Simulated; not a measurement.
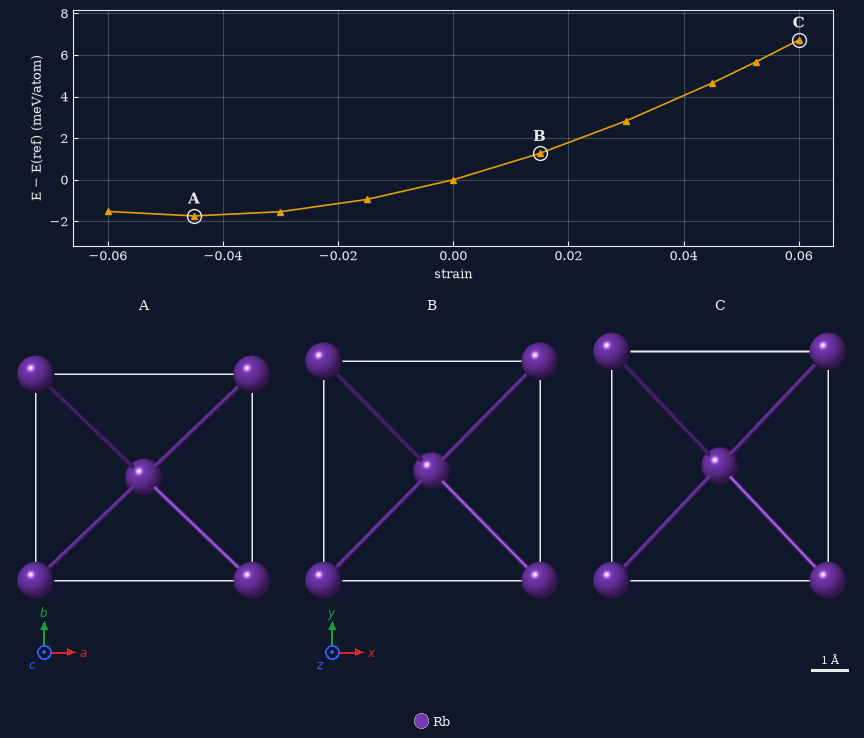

Solid Rb (I4/mmm): the cell is strained along y alone, with the atoms kept at their fractional coordinates. x, y and z are the Cartesian axes of the input. The lettered frames are marked on the plot. The picture is a ball-and-stick view of the conventional cell (2 times the calculation's cell), seen along the c axis. Lengths and directions refer to the drawn axes.

All numbers below come from DFT PBE, scalar-relativistic, plane waves, PAW. Set-up: plane-wave cutoff 420 eV; k-point mesh 12 × 12 × 12; occupations gaussian; smearing width 0.15 eV; no spin polarisation. Energies (free energies at the smearing named) are counted from the cell as listed in its source, which wasn't relaxed.

Read off the main features of the energy profile.

Of the computed points the lowest is at the strain −0.045, −1.7 meV/atom. The end points stand at −1.5 meV/atom (−0.06) and 6.7 meV/atom (0.06). The curvature at zero strain, (1/V) d²E/dε², is about 2.4 GPa; it is C₂₂ with clamped ions. The distortion takes the space group from I4/mmm to Immm. At the strain −0.06 the cell of the drawing goes b 5.909 → 5.554 Å.

Timing: 10 of the runs behind this (PBE single point) needed 5 to 11 s of wall time each (median 8 s), on one thread (processor not recorded). Launch command: `dft run input.yaml --threads 1 --pin off --max-ram 1228MiB --backend cpu --events-out ev --progress --plain --runs-dir out`. The program was a development build.
